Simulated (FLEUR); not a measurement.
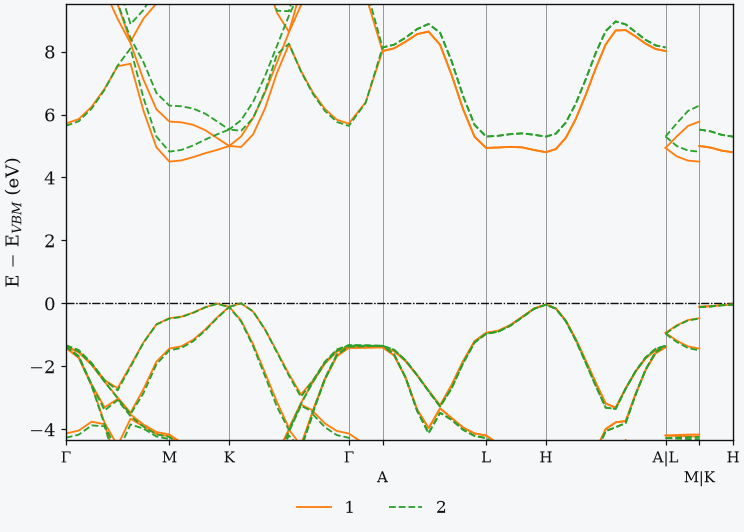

Band structures of layered hexagonal BN, space group P6_3/mmc, 4 atoms in the cell (a = 2.498 Å, c = 6.636 Å (hexagonal axes)), by two methods on the same cell. Each is counted from its own valence-band top.

Which curve is which? The methods: RPBE, r2SCAN.

Answer. 1 is RPBE; 2 is r2SCAN. RPBE gives a gap of 4.50 eV along the path and r2SCAN gives a gap of 4.82 eV along the path.

Settings. RPBE: all-electron, no spin polarisation, no spin-orbit coupling, 12×12×4 k mesh, Fermi-Dirac smearing of 0.05 eV (FLEUR MaX-R8.1 (later development tree)). r2SCAN: all-electron, no spin polarisation, no spin-orbit coupling, 12×12×4 k mesh, Fermi-Dirac smearing of 0.05 eV (FLEUR MaX-R8.1 (later development tree)).

LDA, GGA and most meta-GGA functionals understate gaps. r2SCAN: the meta-GGA is that of a development version, with a GGA for the radial functions and cores and without core tails.

Wall times with 4 atoms in the input: r2SCAN band structure, 2.9 min on one thread of Arm Neoverse V2; RPBE band structure, 3.7 min on one thread of Arm Neoverse V1. This isn't a like-for-like benchmark. The hosts were shared with other jobs.
